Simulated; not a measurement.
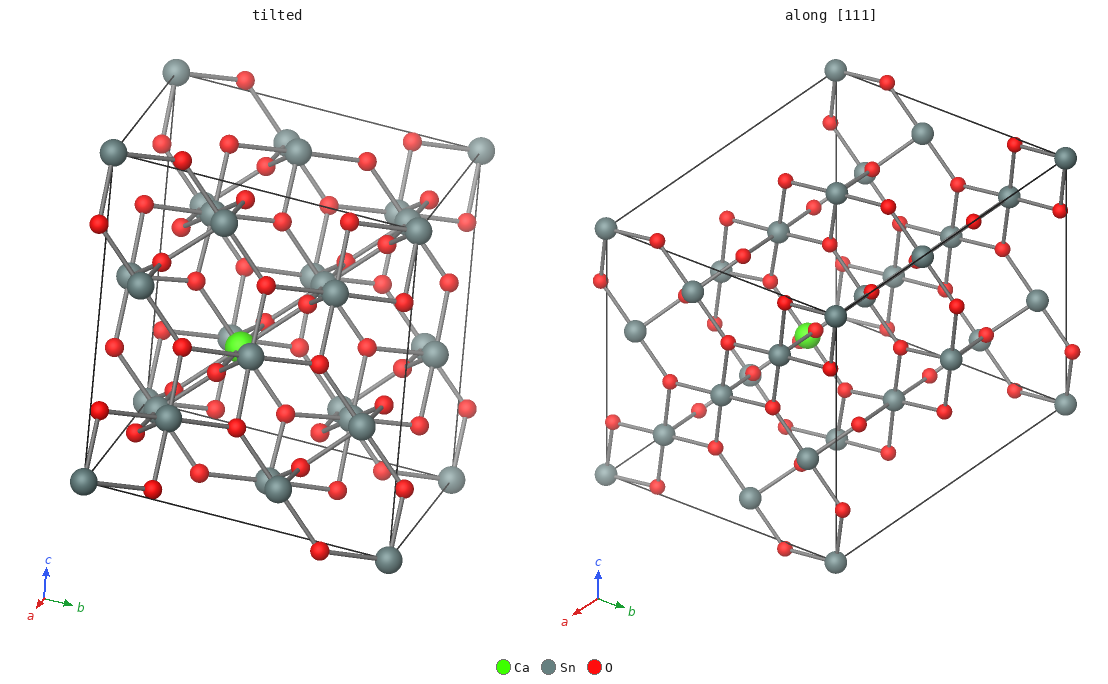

We look at a ball-and-stick model of the crystal slightly off an axis and along [111]. The simulation cell is outlined; an atom on or near a face, edge or corner is repeated at each equivalent position. Cell: a = 9.410 Å, b = 9.410 Å, c = 9.410 Å, α = 93.02°, β = 118.27°, γ = 118.27°.

In words:

The material is CaSn15O32. The atoms follow space group Fmmm (No. 69); the Bravais lattice is face-centred orthorhombic. One cell contains 1 Ca, 15 Sn, 32 O, 48 atoms in all. The coordination shell of Ca holds six O in a distorted octahedral arrangement at about 2.2 Å. Around each Sn lie six O in a distorted octahedral arrangement at about 2.0 to 2.1 Å. Counting atoms within bonding range gives coordination numbers of O 3. The bonds build a three-dimensional framework.

Its origin is a structure listed in the Materials Project, repeated into a supercell with a point defect put in. The atoms were relaxed in a fixed cell with DFT PBE, scalar-relativistic, plane waves, PAW.

Run time: the PBE relaxation behind this (48 atoms in its input) needed 1.8 min of wall time on 4 threads of AMD EPYC 7R43 (Zen 3), with a peak memory of 2.3 GiB. The host was shared, and the program was a development build.
